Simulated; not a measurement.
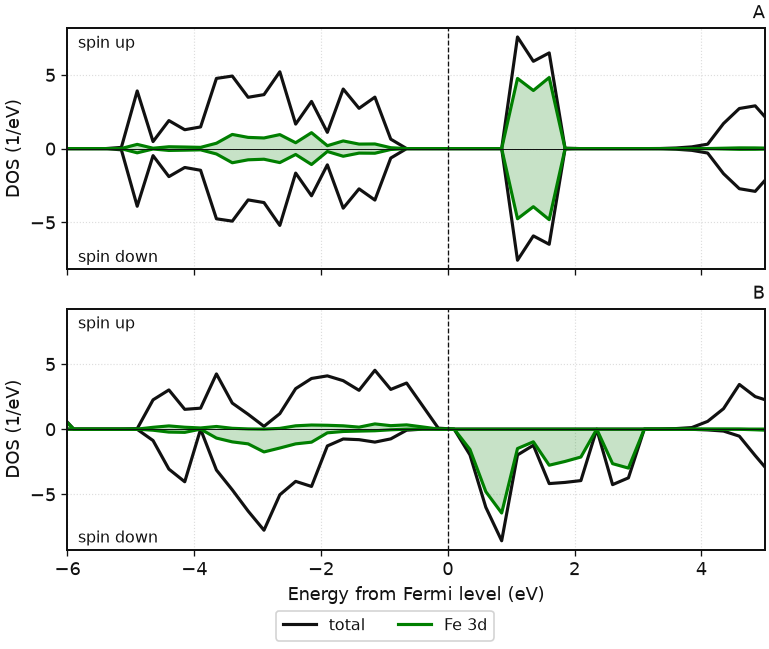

Spin-resolved densities of states of RbFeS$_{2}$, space group C2/c, 8 atoms in the cell, a database entry, rescaled, in two magnetic states on the same cell (spin down negative; each from its own Fermi level). Method: DFT with r2SCAN, PAW plane waves, U = 3.05 eV, J = 0.51 eV on Fe d, spin-polarised, 3×3×4 k mesh, 500 eV cutoff, Fermi-Dirac smearing of 0.1 eV.

**Which panel is which state: antiferromagnetic and ferromagnetic?**

A is antiferromagnetic (net moment 0.0 μB, local moments 8.1 μB in all, gap 1.60 eV); B is ferromagnetic (net moment 10.0 μB, local moments 10.0 μB in all, gap 0.41 eV). Unequal spin channels mark a net moment; equal ones mean that moments cancel or are absent.

**Which of these states is lowest in energy?**

The antiferromagnetic one; the ferromagnetic state lies 134 meV an atom higher. Other orders weren't compared here.

Timing: of two timed runs behind this (inputs of 8 atoms), the shorter took 2.1 min of wall time and the longer 4.9 min, on one thread (processor not recorded). The program was a development build.
